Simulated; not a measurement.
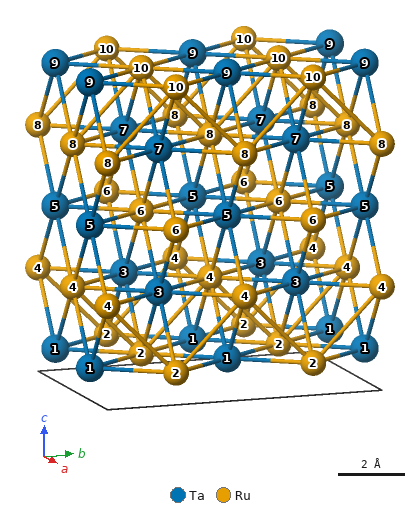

A slab of composition TaRu (cut from the Pm-3m phase), before the relaxation. The picture is a ball-and-stick view of the 2 × 2 repeat of the cell, outlined in the plane, without the vacuum, seen slightly off an axis.

The slab is the (1 1 0) face of TaRu.

Computed with DFT PBEsol, scalar-relativistic, plane waves, PAW.

Input file:
```yaml
crystal:
  lattice:
    - [3.1398067987, 0.0, 0.0]
    - [0.0, 4.4403573579, 0.0]
    - [0.0, 0.0, 23.8807147159]
  atoms:
    - { symbol: Ta, position: [0.5, 0.0, 0.3140609521] }
    - { symbol: Ru, position: [0.0, 0.5, 0.3140609521] }
    - { symbol: Ta, position: [0.5, 0.5, 0.407030476] }
    - { symbol: Ru, position: [0.0, 0.0, 0.407030476] }
    - { symbol: Ta, position: [0.5, 0.0, 0.5] }
    - { symbol: Ru, position: [0.0, 0.5, 0.5] }
    - { symbol: Ta, position: [0.5, 0.5, 0.592969524] }
    - { symbol: Ru, position: [0.0, 0.0, 0.592969524] }
    - { symbol: Ta, position: [0.5, 0.0, 0.6859390479] }
    - { symbol: Ru, position: [0.0, 0.5, 0.6859390479] }
basis:
  ecutwfc: 420
kpoints:
  mp_grid: { grid: [11, 8, 1] }
hamiltonian:
  xc: pbesol
scf:
  occupations: { method: gaussian, width: 0.1 }
output:
  forces: true
  eigenvalues: true
relax:
  adjacent_minimum: "off"
  f_tol: 0.02
  max_steps: 60
efield:
  axis: 3
  dipole_correction: true
  ramp_width: 0.04
```

Run as
```bash
dft run input.yaml --threads 4 --pin off --max-ram 9216MiB --backend cpu --events-out ev --progress --plain --runs-dir out
```

Where does the relaxation end?

Answer. The largest moves, 0.17 Å, are those of Ru2 and Ru10. Ru10 goes along the normal (−c). Largest moves by element: Ru 0.17 Å, Ta 0.05 Å. The cell stays as it was. Some distances before and after: Ru2–Ta3 2.719 → 2.558 Å, Ru2–Ru4 3.140 → 3.016 Å, Ru8–Ta9 2.719 → 2.749 Å, Ru6–Ta7 2.719 → 2.743 Å. Among the angles between lasting bonds that change: Ru2–Ta1–Ru2 180.0° → 170.9°, Ru2–Ta1–Ru4 109.5° → 105.3°, Ru2–Ta1–Ru4 70.5° → 66.8°. Over 4 geometry steps the energy falls by 0.387 eV per cell of the calculation. Largest force component: 1.8 eV/Å at the start, 0.011 eV/Å at the end. The run took 3.1 min on 4 threads of Intel(R) Xeon(R) Processor @ 2.50GHz (Skylake/Cascade Lake), with other jobs on the host, peak memory 1.3 GiB.

The end point in the same view:

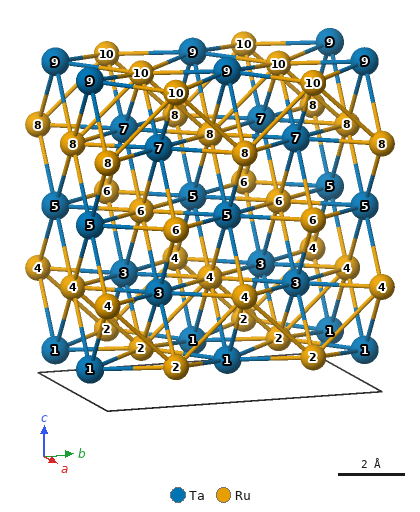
